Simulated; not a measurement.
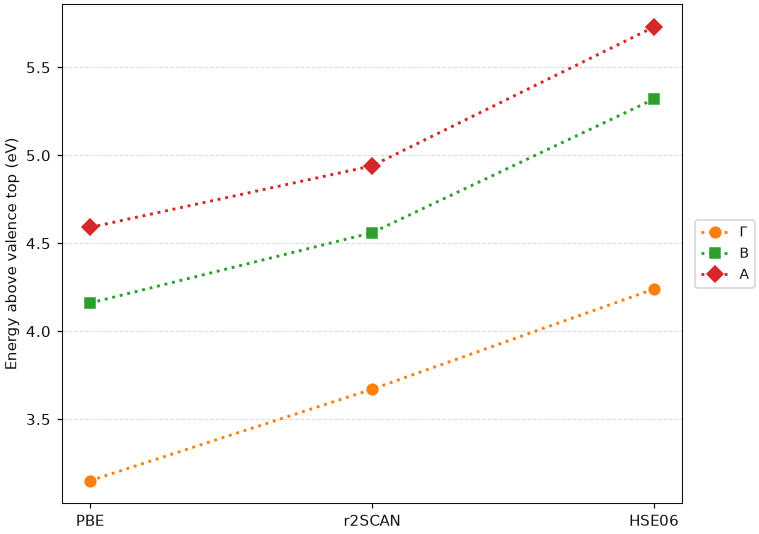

Lowest conduction level at each named k point, counted from the valence-band top at Γ, by several methods on one cell of RbHS, space group P2_1/m, 6 atoms in the cell, relaxed with r2SCAN; a = 4.59 Å, b = 5.14 Å, c = 6.90 Å, α = 90.00°, β = 101.34°, γ = 90.00°. All runs are without spin-orbit coupling and carry no moments. The names follow the standardised cell of this lattice; in reduced coordinates of the cell that was run, B is (0, 0, 0.5) and A is (−0.5, 0, 0.5).

**Does HSE06 shift these levels rigidly from PBE?**

The shifts are +1.09 eV at Γ, +1.16 eV at B and +1.14 eV at A, and at points that aren't plotted +1.19 eV (Z), +1.18 eV (D) and +1.19 eV (E): over the named points that both runs hold, a spread of 0.10 eV on a mean of 1.16 eV, so one shift describes them well.

**How do the methods rank at Γ?**

From low to high: PBE 3.15, r2SCAN 3.67, HSE06 4.24 eV.

**Do the methods agree on which of these conduction levels is lowest?**

Yes: all put it at Γ.

| method | program | Γ (eV) | B (eV) | A (eV) |
| --- | --- | --- | --- | --- |
| PBE | unnamed code | 3.15 | 4.16 | 4.59 |
| r2SCAN | unnamed code | 3.67 | 4.56 | 4.94 |
| HSE06 | unnamed code | 4.24 | 5.32 | 5.73 |

Settings. PBE: built-in PAW set, 6×6×4 k mesh, 420 eV cutoff, Fermi-Dirac smearing of 0.02 eV. r2SCAN: built-in PAW set, 6×6×4 k mesh, 500 eV cutoff, fixed occupations. HSE06: built-in PAW set, 4×4×2 k mesh, 420 eV cutoff, fixed occupations.

The cell comes from a database of computed structures, and whether it is the stable form of this composition wasn't checked. LDA, GGA and most meta-GGA functionals understate gaps. r2SCAN and HSE06: the PAW data sets were made with another functional. HSE06: the k mesh is coarse, so the values aren't converged, least of all with exact exchange. The names follow the standardised cell of this lattice; in reduced coordinates of the cell that was run, Z is (0, 0.5, 0), D is (0, 0.5, 0.5) and E is (−0.5, 0.5, 0.5).

Wall time of the runs with 6 atoms in the input: PBE single point, 4.3 s; r2SCAN single point, 8.9 s; HSE06 single point, 51 s. They ran on 4 threads of Arm Neoverse V1. Launch command: `dft run input.yaml --threads 4 --pin off --max-ram 4608MiB --backend cpu --events-out ev --progress --plain --runs-dir out`. This isn't a like-for-like benchmark. The hosts were shared, so the times are rough. The program was a development build.
